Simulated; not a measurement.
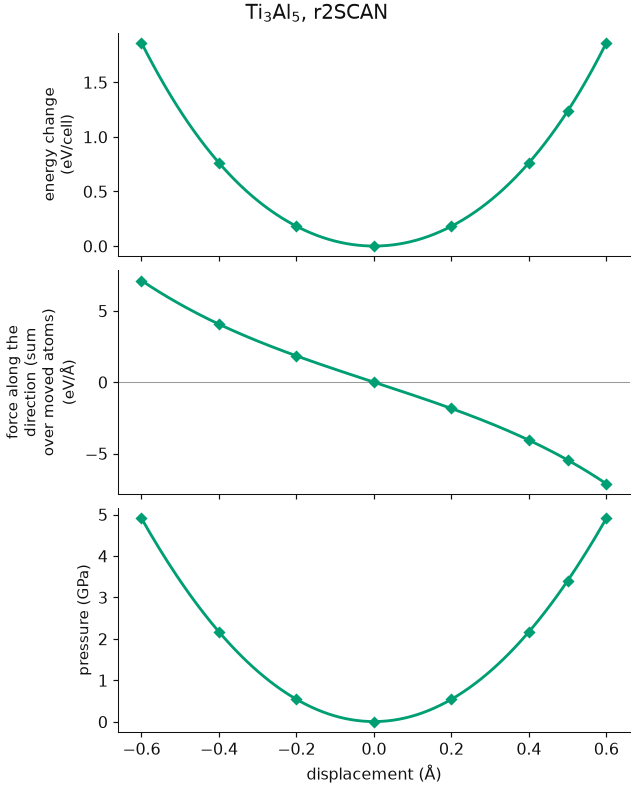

The figure shows the energy change, force along the direction (sum over moved atoms) and pressure against displacement for Ti₃Al₅, space group Pmmm (No. 47).

Starting cell:
```
CELL_PARAMETERS angstrom
3.90163 0.00000 0.00000
0.00000 4.02272 0.00000
0.00000 0.00000 8.07057
ATOMIC_POSITIONS crystal
Ti 0.00000 0.50000 0.26487
Ti 0.00000 0.50000 0.73513
Ti 0.50000 0.50000 0.00000
Al 0.00000 0.00000 0.00000
Al 0.00000 0.00000 0.50000
Al 0.50000 0.50000 0.50000
Al 0.50000 0.00000 0.24233
Al 0.50000 0.00000 0.75767
```

Calculation: one atom of a crystal moved along a line, all else fixed, by plane-wave density functional theory with PAW datasets, free energies less that of the undisturbed cell, pressure positive in compression; scalar-relativistic. Level: r2SCAN, no spin polarisation.

```csv
setting,value
wave cutoff,500 eV
k mesh,10×10×6
occupations,Gaussian
smearing width,0.15 eV
k shift,"(0, 0, 0) (mesh steps)"
start,relaxed
moved atom,5
direction,"(0, -0.7274, -0.6862) (Cartesian unit vector)"
```

The points at displacement −0.4, 0.2 and 0.6 follow from computed ones by symmetry.

Is the starting structure at a minimum along this coordinate?

Answer. Yes: the energy rises on both sides of the starting structure, which is therefore a minimum along this path.

What does the force along the direction (sum over moved atoms) do across the range?

Answer. It falls from 7.1 eV/Å at displacement −0.6 Å to −7.1 eV/Å at 0.6 Å, and changes sign near 0.0 Å.

The computed values:

```json
{"displacement (Å)": "-0.6", "energy change (eV/cell)": "1.86", "force along the direction (sum over moved atoms) (eV/Å)": "7.1", "pressure (GPa)": "4.909"}
{"displacement (Å)": "-0.4", "energy change (eV/cell)": "0.76", "force along the direction (sum over moved atoms) (eV/Å)": "4.1", "pressure (GPa)": "2.170"}
{"displacement (Å)": "-0.2", "energy change (eV/cell)": "0.18", "force along the direction (sum over moved atoms) (eV/Å)": "1.8", "pressure (GPa)": "0.543"}
{"displacement (Å)": "0.0", "energy change (eV/cell)": "0.00", "force along the direction (sum over moved atoms) (eV/Å)": "0.0", "pressure (GPa)": "0.006"}
{"displacement (Å)": "0.2", "energy change (eV/cell)": "0.18", "force along the direction (sum over moved atoms) (eV/Å)": "-1.8", "pressure (GPa)": "0.543"}
{"displacement (Å)": "0.4", "energy change (eV/cell)": "0.76", "force along the direction (sum over moved atoms) (eV/Å)": "-4.1", "pressure (GPa)": "2.170"}
{"displacement (Å)": "0.5", "energy change (eV/cell)": "1.24", "force along the direction (sum over moved atoms) (eV/Å)": "-5.5", "pressure (GPa)": "3.402"}
{"displacement (Å)": "0.6", "energy change (eV/cell)": "1.86", "force along the direction (sum over moved atoms) (eV/Å)": "-7.1", "pressure (GPa)": "4.909"}
```

Time and hardware: 5 of the runs behind this (r2SCAN single point; inputs of 8 atoms) took 40 to 92 s of wall time each (median 80 s), on 2 threads of Intel Xeon Platinum 8259CL (Skylake/Cascade Lake). Launch command: `dft run input.yaml --threads 2 --pin off --max-ram 5120MiB --backend cpu --events-out ev --progress --plain --runs-dir out`. The hosts were shared, and the program was a development build.
